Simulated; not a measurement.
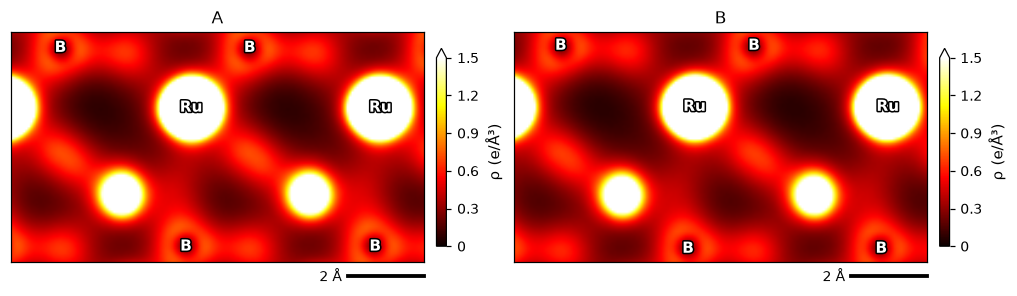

B2Ru. The valence charge density (pseudo) of two cells that differ in size and shape, on the (111) plane of each (indices in the axes of the calculation cell), at one length scale and on one colour scale: B has 9.7 Å³ an atom and A 9.1.

Level of theory: DFT PBEsol, scalar-relativistic, plane waves, PAW.

The density is the valence pseudo-density of a PAW calculation; it isn't the true density close to the nuclei.

The larger cell:

```
B Ru
1.0
     2.96926    0.00000    0.00000
     0.00000    4.76441    0.00000
     0.00000    0.00000    4.12484
B Ru
4 2
Direct
  0.00000 0.80245 0.36223
  0.00000 0.19755 0.36223
  0.50000 0.30245 0.63777
  0.50000 0.69755 0.63777
  0.00000 0.00000 0.84227
  0.50000 0.50000 0.15773
```

The smaller cell: a = 2.888 Å, b = 4.667 Å, c = 4.054 Å, α = 90.00°, β = 90.00°, γ = 90.00°.

> What changes from the larger cell to the smaller?

From the larger cell to the smaller, one B–Ru contact goes from 2.23 to 2.19 Å, and the density at its midpoint from 0.63 to 0.68 e/Å³; the pressure goes from −23 to −8 GPa.

Timing: of two timed runs behind this (PBEsol fixed-volume relaxation; inputs of 6 atoms), the shorter took 34 s of wall time and the longer 46 s, on 2 threads of Intel Xeon Platinum 8375C (Ice Lake). The hosts were shared, and the program was a development build.
